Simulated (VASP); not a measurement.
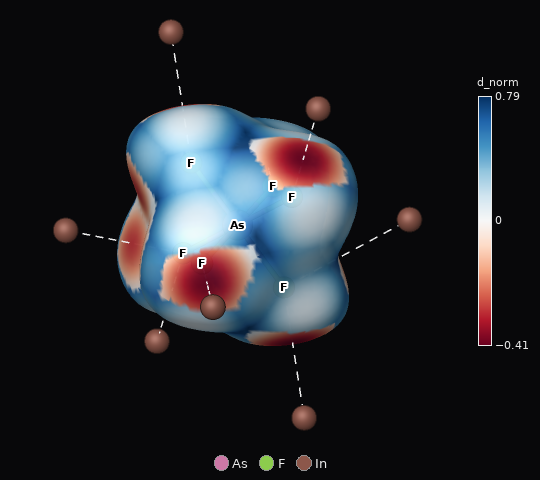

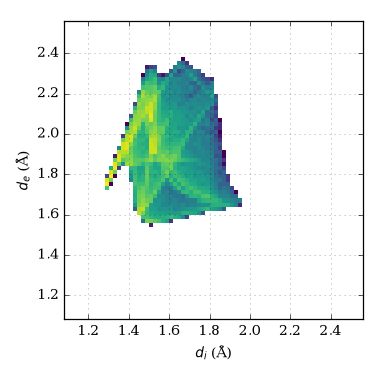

Hirshfeld surface computed for the AsF6 molecule in InAsF6 (R-3, No. 148), coloured by d_norm. Dashed lines lead to the closest neighbours outside. The second picture is its fingerprint plot, coloured by area on a logarithmic scale (dark little, yellow much).

The surface is where the fragment's share of the procrystal density (the sum of the densities of spherically averaged neutral Hartree-Fock atoms) equals one half. d_i and d_e are the distances from the surface to the nearest nucleus inside and outside; d_norm adds both, each measured against its van der Waals radius (Alvarez: As 1.88 Å, F 1.46 Å, In 2.43 Å), so red marks contacts shorter than the sum of radii, white equal and blue longer. From Rb on the atoms have core potentials, so only their outer electrons count.

The cell is taken from a cell listed in the Materials Project, as set up for an electronic-structure calculation.

Space group R-3:H (No. 148). a = 7.639 Å, b = 7.639 Å, c = 7.860 Å, α = 90.00°, β = 90.00°, γ = 120.00°
```csv
atom,site,symmetry,x,y,z
In,3a,-3.,0.0000,0.0000,0.0000
As,3b,-3.,0.0000,0.0000,0.5000
F,18f,1,0.8564,0.7857,0.3679
```

Which contact with the surroundings is the closest relative to the atoms' sizes?

Answer. F···In at 3.02 Å, 78 % of the sum of the van der Waals radii.

How is the surface shared among contacts (both directions of a pair summed)?

Answer. F···F 68 %, F···In 32 %.

Give the size and shape of the surface.

Answer. It encloses about 84 Å³, has an area of about 101 Å² and a globularity of 0.92 (1 for a sphere).

Where does the fingerprint reach closest to the origin?

Answer. The smallest d_i + d_e is about 3.0 Å, which belongs to the shortest contact, F···In at 3.02 Å; d_e runs from 1.56 to 2.36 Å.

Timing: the PBE single point behind this (8 atoms in its input) took 1.9 min (wall time) on one MPI rank of Intel Xeon Platinum 8488C (Sapphire Rapids). Launch command: `mpirun -np 1 vasp_std > vasp.out`. The host was shared, so the time is rough.
